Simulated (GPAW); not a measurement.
System: cubic perovskite-type BaTiO$_{3}$, space group Pm-3m, 5 atoms in the cell.

```cif
data_structure
_symmetry_space_group_name_H-M 'Pm-3m'
_symmetry_Int_Tables_number 221
_cell_length_a 4.0060
_cell_length_b 4.0060
_cell_length_c 4.0060
_cell_angle_alpha 90.000
_cell_angle_beta 90.000
_cell_angle_gamma 90.000
_cell_volume 64.29
loop_
_atom_site_label
_atom_site_type_symbol
_atom_site_symmetry_multiplicity
_atom_site_Wyckoff_symbol
_atom_site_fract_x
_atom_site_fract_y
_atom_site_fract_z
_atom_site_occupancy
Ba1 Ba 1 b 0.50000 0.50000 0.50000 1
Ti1 Ti 1 a 0.00000 0.00000 0.00000 1
O1 O 3 d 0.00000 0.00000 0.50000 1
```

Computed with GPAW 26.7.0: PBEsol, PAW data sets generated in the run's folder for this functional, no spin polarisation, no spin-orbit coupling, 7×7×7 k mesh, 800 eV cutoff.

Predict the main features of the band structure and density of states. The path is Γ–X–M–Γ–R–X|M–R.

The bands leave a gap. The gap along this path is 1.73 eV and indirect, from the valence-band top at R to the conduction-band bottom at Γ; the smallest direct gap is 1.87 eV, at Γ. At M the top valence band lies only 0.08 eV lower. Three bands meet at the valence-band top at R: it is triply degenerate (spin aside). The top valence band spans 1.0 eV and the lowest conduction band 2.5 eV. The direct gaps are 2.60 eV at X, 4.19 eV at R and 1.87 eV at Γ.

LDA, GGA and most meta-GGA functionals understate gaps. The cell is at −3 GPa in this functional. BaTiO3 is cubic only at high temperature; at room temperature it is distorted.

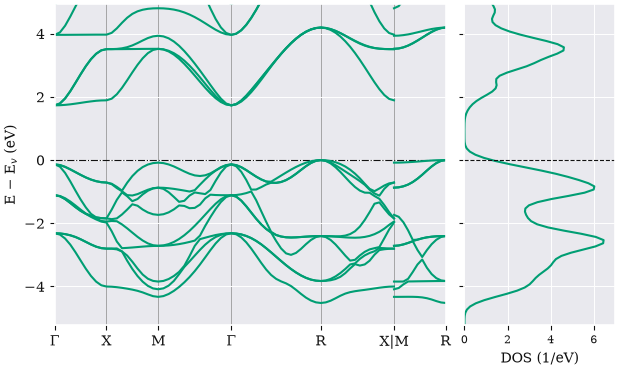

Band structure and density of states. Energies are counted from the top of the valence band. The DOS curve is built from the levels of the k mesh with Gaussians 0.55 eV wide, which also blur the band edges; ripples of that width can come from the mesh.

Timing: the PBEsol band structure behind this (5 atoms in its input) took 6.8 min on one thread of Intel Xeon at 2.5 GHz (Skylake/Cascade Lake). The host was shared with other jobs.
